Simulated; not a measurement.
System: substitution (removed P, added Si) in GaP.

Structure:
```yaml
crystal:
  lattice:
    - [0.00000, 2.75260, 2.75260]
    - [2.75260, 0.00000, 2.75260]
    - [2.75260, 2.75260, 0.00000]
  atoms:
    - { symbol: Ga, position: [0.00000, 0.00000, 0.00000] }
    - { symbol: P, position: [0.25000, 0.25000, 0.25000] }
```

Method: charge states of a point defect in a periodic supercell, each relaxed, energies over the elements' standard states with the Fermi level at the host's valence band top, point-charge and potential alignment terms added, no band filling term, levels over that top; plane waves with PAW datasets; energies extrapolated to zero smearing. Level: PBE, allowed.

- host atoms in supercell: 32
- wave cutoff: 420 eV
- k mesh: 2×2×2
- occupations: Gaussian
- smearing width: 0.01 eV
- k shift: (0.5, 0.5, 0.5) (mesh steps)
- start displacement: 0.05 Å
- defect kind: substitution
- removed element: P
- added element: Si
- defect place: (0.25, 0.25, 0.25) (fraction of the host cell vector)
- host gap: 1.583 eV
- static dielectric xx yy zz: (12.85, 12.85, 12.85)

Predict the formation energy of each charge state against the Fermi level.

Of the charges run, −1 is the lowest at every Fermi level in the gap, so no transition level between them lies inside it. Of the charges run, the lowest is −1 at the valence band top, −1 at mid-gap and −1 at the conduction band bottom, 1.58 eV higher. With the Fermi level at mid-gap the formation energy is 1.2 eV against the elements' standard states.

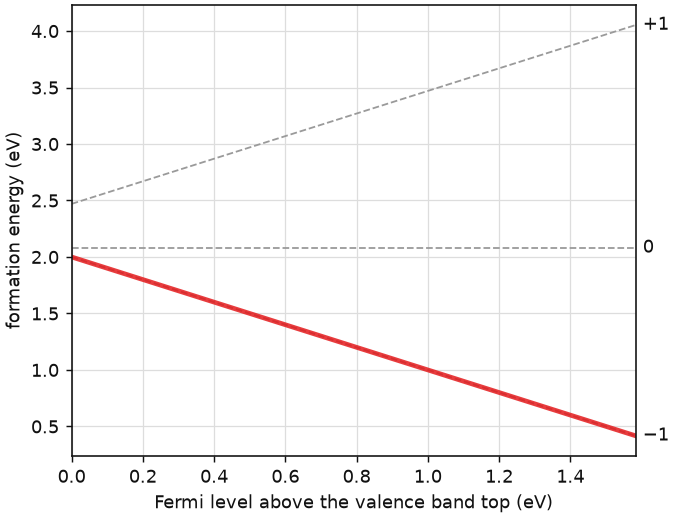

The thick line follows the lowest charge state; the axis spans the host's computed gap.

Caveats: charged cell in a neutralising background; coarse k mesh; fractional moment from partly filled bands; narrow smearing for a metal; potential alignment in doubt; random start near the defect, other minima possible; small supercell.

Wall-clock times with 32 atoms in the input: PBE single point, 14 s on 4 threads of Arm Neoverse V1; PBE relaxation (3 runs), 98 s to 13 min each on 4 threads of Intel Xeon Platinum 8259CL (Skylake/Cascade Lake). Launch command of the longest: `dft run input.yaml --threads 4 --pin off --max-ram 10240MiB --backend cpu --events-out ev --progress --plain --runs-dir out`. This isn't a like-for-like benchmark. The machines were shared with other jobs. The program was a development build.
